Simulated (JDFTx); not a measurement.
## Run report: Mo, converge calculation

The run: converge calculation of Mo (P-1, 1 atom in the cell). Method and program: Kohn-Sham DFT of a periodic cell, RPBE, SPMS-PBE-1.0, no spin polarisation (JDFTx 1.7.0 (patched build)).

The structure derives from a Materials Project entry.

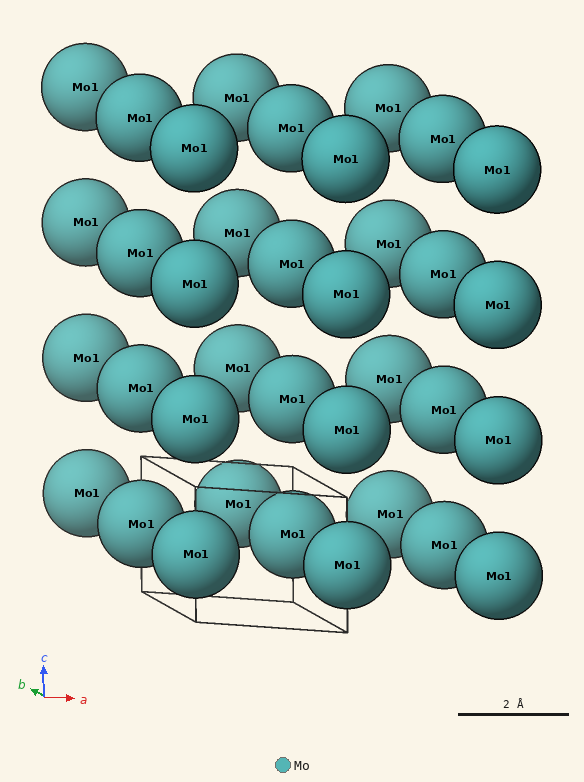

**Figure 1.** The structure as given in the input (spheres-only view of the cell of the calculation, repeated 2 × 2 × 4, seen slightly off an axis; atoms are numbered from 1 in the order of the input). An atom can appear more than once, as a periodic image.

Key numbers

- outcome: converged
- space group (tolerance 0.01 Å): P-1 (2)
- electrons treated: 14
- free energy: −1859.4880 eV
- Fermi energy: 20.024 eV
- gap on the k-point mesh: none (metallic)
- pressure: 7.49 GPa
- largest force (length of the vector): under 0.001 eV/Å
- hardware: 1 thread of Arm Neoverse V2, 24 GiB of memory available, shared host
- wall time: 3.5 min
- peak memory: 0.37 GiB

The input
```
include Mo.lattice
coords-type Lattice
include Mo.ionpos

ion-species pseudo/Mo.upf
elec-cutoff 54
elec-ex-corr gga-x-rpbe gga-c-pbe
kpoint-folding 9 9 8
elec-smearing Fermi 0.0018374661
elec-n-bands 13
electronic-SCF nIterations 100 energyDiffThreshold 1e-09
electronic-minimize nIterations 30 energyDiffThreshold 1e-7
converge-empty-states yes
forces-output-coords Cartesian

dump-name run.$VAR
dump End Ecomponents EigStats BandEigs Kpoints Forces Stress
```

File Mo.lattice
```
lattice \
    5.3374949673    -2.6982899123    -0.0853643337 \
   -0.0341126557     4.3795275614    -0.0196243712 \
   -0.0913888561     0.0274998048     4.7948603563
```

File Mo.ionpos
```
ion Mo     0.0000000000     0.0000000000     0.5000000000 1
```

Launched with:
```bash
jdftx -c 1 -i Mo.in -o Mo.out
```

The program's output
```
*************** JDFTx 1.7.0 (patched build) ***************

Input parsed successfully to the following command list (including defaults):
[... the input with its defaults ...]

---------- Setting up symmetries ----------

Non-trivial transmission matrix:
[   1   0   0  ]
[   1   1   0  ]
[   0   0   1  ]
with reduced lattice vectors:
[      2.639205     -2.698290     -0.085364  ]
[      4.345415      4.379528     -0.019624  ]
[     -0.063889      0.027500      4.794860  ]

Found 2 point-group symmetries of the bravais lattice
Found 2 space-group symmetries with basis
Applied RMS atom displacement 0 bohrs to make symmetries exact.

---------- Initializing the Grid ----------
R =
[      5.33749     -2.69829   -0.0853643  ]
[   -0.0341127      4.37953   -0.0196244  ]
[   -0.0913889    0.0274998      4.79486  ]
unit cell volume = 111.606
G =
[    1.18224   0.728247  0.0240284  ]
[ 0.00930937    1.44037 0.00606087  ]
[  0.0224799  0.0056193    1.31082  ]
Minimum fftbox size, Smin = [  36  36  32  ]
Chosen fftbox size, S = [  36  36  32  ]

---------- Exchange Correlation functional ----------
Initialized LibXC exchange functional 'Hammer, Hansen, and Norskov'
Initialized LibXC correlation functional 'Perdew, Burke & Ernzerhof'

---------- Setting up pseudopotentials ----------
Width of ionic core gaussian charges (only for fluid interactions / plotting) set to 0

Reading pseudopotential file 'pseudo/Mo.upf':
  'Mo' pseudopotential, 'PBE' functional
  Generated using ONCVPSP code by D. R. Hamann
  14 valence electrons, 4 orbitals, 6 projectors, 1001 radial grid points, with lMax = 2
    4S    l: 0   occupation:  2.0   eigenvalue: -2.364714
    4P    l: 1   occupation:  6.0   eigenvalue: -1.414320
    4D    l: 2   occupation:  5.0   eigenvalue: -0.137921
    5S    l: 0   occupation:  1.0   eigenvalue: -0.150182
  Core radius for overlap checks: 2.44 bohrs.

Initialized 1 species with 1 total atoms.

Folded 1 k-points by 9x9x8 to 648 k-points.

---------- Setting up k-points, bands, fillings ----------
Reduced to 325 k-points under symmetry.
Computing the number of bands and number of electrons
Calculating initial fillings.
nElectrons:  14.000000   nBands: 13   nStates: 325

----- Setting up reduced wavefunction bases (one per k-point) -----
average nbasis = 2115.202 , ideal nbasis = 2115.298

---------- Setting up ewald sum ----------
Optimum gaussian width for ewald sums = 1.920765 bohr.
Real space sum over 1859 unit cells with max indices [  6  6  5  ]
Reciprocal space sum over 1859 terms with max indices [  6  6  5  ]

---------- Allocating electronic variables ----------
Initializing wave functions:  linear combination of atomic orbitals
Note: number of bands (13) exceeds available atomic orbitals (10)
Mo pseudo-atom occupations:   s ( 2 2 )  p ( 6 )  d ( 4 )
	FillingsUpdate:  mu: +0.749816264  nElectrons: 14.000000
LCAOMinimize: Iter:   0  F: -68.3178378659022485  |grad|_K:  3.617e-04  alpha:  1.000e+00
	FillingsUpdate:  mu: +0.740539170  nElectrons: 14.000000
LCAOMinimize: Iter:   1  F: -68.3200559182737805  |grad|_K:  8.866e-06  alpha:  6.405e-01  linmin: -3.847e-02  cgtest:  3.170e-01
LCAOMinimize: Encountered beta<0, resetting CG.
	FillingsUpdate:  mu: +0.740490412  nElectrons: 14.000000
LCAOMinimize: Iter:   2  F: -68.3200578342698179  |grad|_K:  1.656e-06  alpha:  8.891e-01  linmin:  2.433e-03  cgtest: -2.098e-02
	FillingsUpdate:  mu: +0.740493990  nElectrons: 14.000000
LCAOMinimize: Iter:   3  F: -68.3200578809762220  |grad|_K:  1.313e-07  alpha:  6.241e-01  linmin: -1.932e-04  cgtest:  6.193e-02
	FillingsUpdate:  mu: +0.740496724  nElectrons: 14.000000
LCAOMinimize: Iter:   4  F: -68.3200578813139714  |grad|_K:  2.191e-08  alpha:  7.138e-01  linmin:  1.043e-02  cgtest: -6.405e-02
LCAOMinimize: Converged (|Delta F|<1.000000e-06 for 2 iters).

-------- Electronic minimization -----------
Will mix electronic density at each iteration.
	FillingsUpdate:  mu: +0.740496724  nElectrons: 14.000000
	FillingsUpdate:  mu: +0.736989342  nElectrons: 14.000000
SCF: Cycle:  0   F: -68.334752720011053   dF: -1.469e-02   |Residual|: 1.742e-02   |deigs|: 8.398e-02
	FillingsUpdate:  mu: +0.736283980  nElectrons: 14.000000
SCF: Cycle:  1   F: -68.334913343931717   dF: -1.606e-04   |Residual|: 9.482e-03   |deigs|: 6.843e-03
	FillingsUpdate:  mu: +0.735786858  nElectrons: 14.000000
SCF: Cycle:  2   F: -68.334922347777564   dF: -9.004e-06   |Residual|: 1.085e-03   |deigs|: 1.419e-03
	FillingsUpdate:  mu: +0.735855870  nElectrons: 14.000000
SCF: Cycle:  3   F: -68.334923367731193   dF: -1.020e-06   |Residual|: 4.008e-04   |deigs|: 4.147e-04
	FillingsUpdate:  mu: +0.735854099  nElectrons: 14.000000
SCF: Cycle:  4   F: -68.334923582095399   dF: -2.144e-07   |Residual|: 1.567e-04   |deigs|: 2.483e-04
	FillingsUpdate:  mu: +0.735859651  nElectrons: 14.000000
SCF: Cycle:  5   F: -68.334923642225377   dF: -6.013e-08   |Residual|: 3.757e-05   |deigs|: 2.980e-04
	FillingsUpdate:  mu: +0.735855075  nElectrons: 14.000000
SCF: Cycle:  6   F: -68.334923662181012   dF: -1.996e-08   |Residual|: 3.374e-05   |deigs|: 2.625e-04
	FillingsUpdate:  mu: +0.735855463  nElectrons: 14.000000
SCF: Cycle:  7   F: -68.334923669284365   dF: -7.103e-09   |Residual|: 1.115e-05   |deigs|: 1.802e-04
	FillingsUpdate:  mu: +0.735855800  nElectrons: 14.000000
SCF: Cycle:  8   F: -68.334923671875771   dF: -2.591e-09   |Residual|: 1.787e-05   |deigs|: 1.853e-04
	FillingsUpdate:  mu: +0.735855964  nElectrons: 14.000000
SCF: Cycle:  9   F: -68.334923672989703   dF: -1.114e-09   |Residual|: 1.471e-05   |deigs|: 1.176e-03
	FillingsUpdate:  mu: +0.735856039  nElectrons: 14.000000
SCF: Cycle: 10   F: -68.334923673352904   dF: -3.632e-10   |Residual|: 2.626e-05   |deigs|: 2.631e-04
	FillingsUpdate:  mu: +0.735856219  nElectrons: 14.000000
SCF: Cycle: 11   F: -68.334923673515277   dF: -1.624e-10   |Residual|: 1.029e-05   |deigs|: 2.234e-04
SCF: Converged (|Delta E|<1.000000e-09 for 2 iters).

Setting wave functions to eigenvectors of Hamiltonian
Converging empty states (this may take a while): |deigs|: 6.384e-04

# Stress tensor in Cartesian coordinates [Eh/a0^3]:
[ -0.000334131  1.71845e-05  0.000128346  ]
[  1.71845e-05 -0.000134045  2.67714e-05  ]
[  0.000128346  2.67714e-05 -0.000295339  ]

# Ionic positions in lattice coordinates:
ion Mo   0.000000000000000   0.000000000000000   0.500000000000000 1

# Forces in Cartesian coordinates:
force Mo   0.000000000000000   0.000000000000000   0.000000000000000 1

# Energy components:
   Eewald =      -58.2140404331572014
       EH =        9.8307569927749903
     Eloc =      -43.9926847531591392
      Enl =       11.2945154662074323
      Exc =      -10.2183394269511609
 Exc_core =        1.7265003209650986
       KE =       21.2387412626501799
-------------------------------------
     Etot =      -68.3345505706698049
       TS =        0.0003731028454745
-------------------------------------
        F =      -68.3349236735152772

IonicMinimize: Iter:   0  F: -68.334923673515277  |grad|_K:  0.000e+00
IonicMinimize: Converged (|grad|_K<1.000000e-04).

#--- Lowdin population analysis ---
# oxidation-state Mo +0.057

Dumping 'run.eigStats' ...
	eMin: -1.508790 at state 0 ( [ +0.000000 +0.000000 +0.000000 ] spin 0 )
	HOMO: +0.735825 at state 263 ( [ +0.444444 +0.111111 +0.250000 ] spin 0 )
	mu  : +0.735857
	LUMO: +0.735937 at state 27 ( [ +0.000000 +0.333333 -0.250000 ] spin 0 )
	eMax: +1.522443 at state 1 ( [ +0.000000 +0.000000 +0.125000 ] spin 0 )
	HOMO-LUMO gap: +0.000113
	Optical gap  : +0.011346 at state 207 ( [ +0.333333 +0.333333 +0.250000 ] spin 0 )
Done!
```
